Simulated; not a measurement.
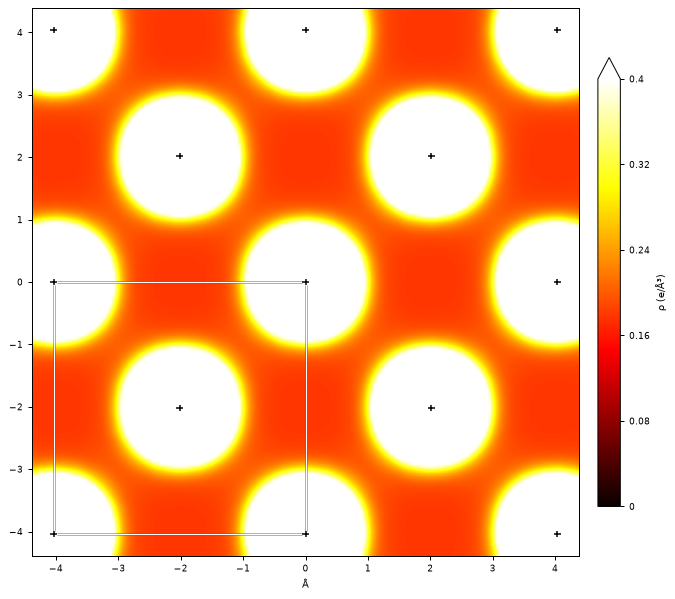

The valence charge density (pseudo) on a plane through atoms (crosses mark nuclei in the plane).

The calculation used DFT PBE+D3(BJ), scalar-relativistic, plane waves, PAW.

Candidates:
A. Ti16BCl3 (slab), a = 5.71 Å, b = 5.71 Å, c = 26.68 Å, α = 90.00°, β = 90.00°, γ = 90.00°. Relaxed with some atoms or directions held in place (force components of up to 0.6 eV/Å remain); computed without spin polarisation.
B. Ti, a = 4.04 Å, b = 4.04 Å, c = 4.04 Å, α = 90.00°, β = 90.00°, γ = 90.00°. Space group Fm-3m; computed without spin polarisation.

Q: Which system is this?

A: Candidate B: Ti on the (001) plane of the conventional cell, which holds Ti. Ti–Ti (2.86 Å): ρ at the midpoint is about 0.2 e/Å³.

Timing: of two timed runs behind this, the shorter took 2.9 s of wall time and the longer 42 min, on 4 threads of Arm Neoverse V2 or Intel Xeon at 2.7 GHz. The hosts were shared, so the times are rough. The program was a development build.
